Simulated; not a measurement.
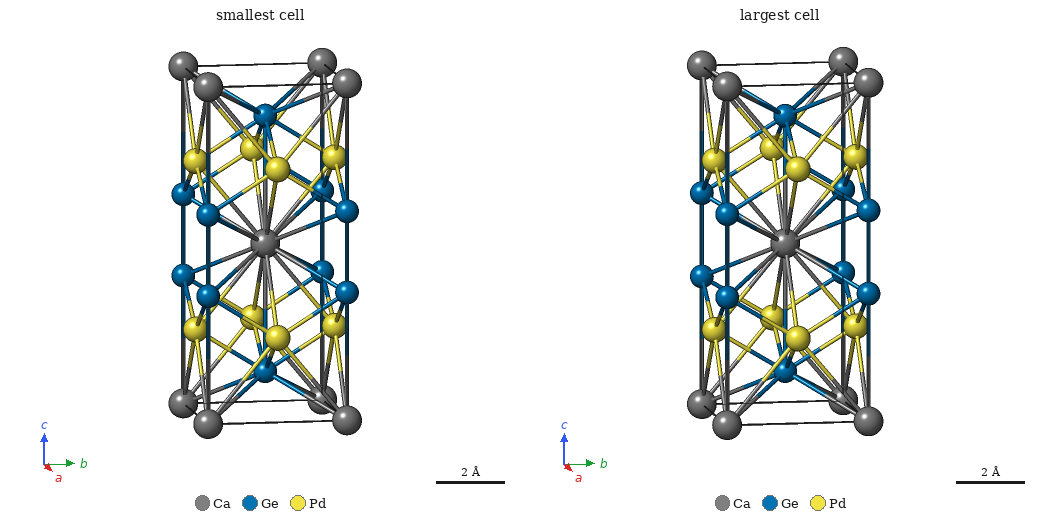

CaGe₂Pd₂, ThCr₂Si₂ type, space group I4/mmm (No. 139), relaxed (cell and atoms, zero pressure) with four choices of dispersion term on top of PBEsol; the smallest and the largest of the relaxed conventional cells are drawn to one scale (sticks follow a distance rule). The start was a structure listed in the Materials Project.

Alike in all runs: unnamed code; functional PBEsol; potentials built-in PAW; cutoff 420 eV; k mesh 9 × 9 × 9 on the run's cell of 5 atoms; occupations fermi-dirac, width 0.05 eV; no spin polarisation; no spin-orbit coupling. All runs are metallic.

```tsv
level	volume (Å³/atom)	a (Å)	c (Å)
D4	18.05	4.221	10.131
none	18.38	4.256	10.147
D3(BJ)-ATM	?	?	?
D3(BJ)	17.65	4.181	10.098
```

**What does D3(BJ)-ATM give?**

Volume 17.77 Å³/atom; a 4.193 Å; c 10.107 Å. That is between D3(BJ) and D4 in volume.

**Order the levels by the relaxed volume, smallest first.**

D3(BJ) (17.65 Å³/atom), D3(BJ)-ATM (17.77 Å³/atom), D4 (18.05 Å³/atom), none (18.38 Å³/atom). Rows within a few tenths of a per cent can't be told apart.

Caveat: the plane-wave basis is chosen anew once the cell has moved, so the energies of steps on either side of that aren't comparable; pairwise dispersion terms can overbind metals strongly.

Run times: 4 timed runs behind this (inputs of 5 atoms) took 79 to 94 s of wall time each, on one thread of Intel Xeon at 2.3 GHz. Of these: PBEsol cell relaxation, 79 s; PBEsol+D4 cell relaxation, 94 s; PBEsol+D3(BJ) cell relaxation, 94 s. This isn't a like-for-like benchmark. The hosts were shared, and the program was a development build.
